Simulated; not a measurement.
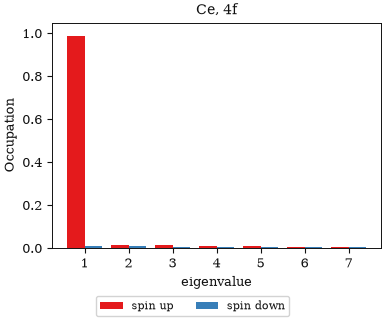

Eigenvalues of the local occupation matrix of the f shell (Löwdin-orthogonalised atomic projectors).

System: CeNiAs, space group P-6m2 (No. 187), 3 atoms in the cell, CeNiAs type.

DFT PBE+U, scalar-relativistic, plane waves, PAW, Ueff = 5 eV on Ce f, spin-polarised, 8×8×8 k mesh, Gaussian smearing of 0.05 eV.

Question: How many states of the shell are filled, counting eigenvalues over 0.6?

Answer: Counting eigenvalues over 0.6 as filled, Ce has 1 filled f state (f¹), 1 up and 0 down; the eigenvalues sum to 1.1.

The run may have settled in a state above the lowest, so this need not be the ground state. The cell is at 6 GPa in this functional.

The PBE+U single point behind this (3 atoms in its input) took 21 s of wall time on 2 threads of Arm Neoverse V1, with a peak memory of 0.61 GiB. The host was shared, and the program was a development build.
